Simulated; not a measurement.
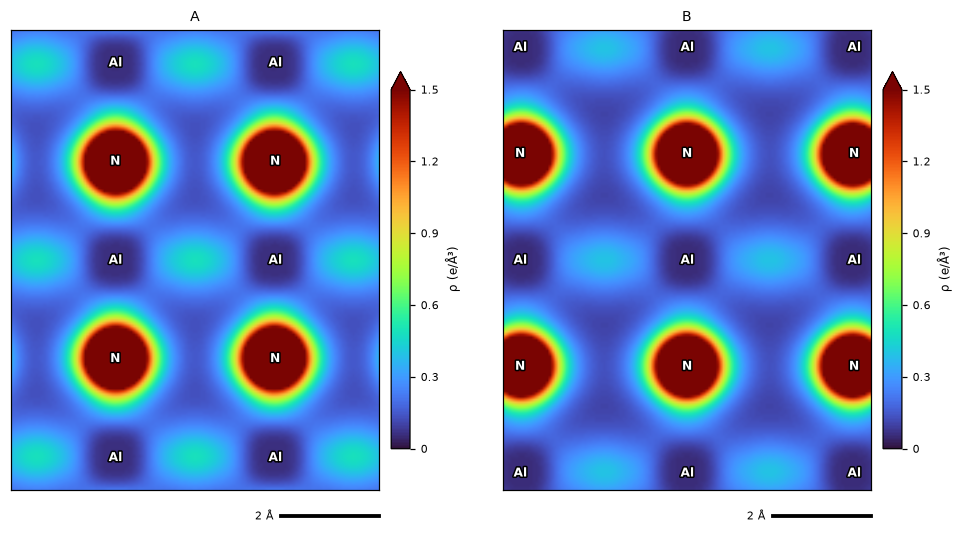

AlN. The valence electron density of two cells that differ in size and shape, on the (100) plane of each (indices in the axes of the calculation cell), at one length scale and on one colour scale; one has 9.3 and the other 10.9 Å³ an atom.

The calculation used DFT PBEsol, scalar-relativistic, plane waves, PAW.

The density is the valence pseudo-density of a PAW calculation; it isn't the true density close to the nuclei.

Which panel shows the smaller cell, and what does the compression change?

Answer. Panel A is the smaller cell, by 15 % in volume. From the larger cell to the smaller, one Al–N contact goes from 2.17 to 2.02 Å, and the density at its midpoint from 0.4 to 0.53 e/Å³; the pressure goes from −19 to 11 GPa; the Kohn–Sham gap goes from 2.4 eV to 3.7 eV.

Of two timed runs behind this (PBEsol single point; inputs of 4 atoms), the shorter took 0.7 s of wall time and the longer 1 s, on one thread of AMD EPYC 9R45 (Zen 5). The hosts were shared, so the times are rough. The program was a development build.
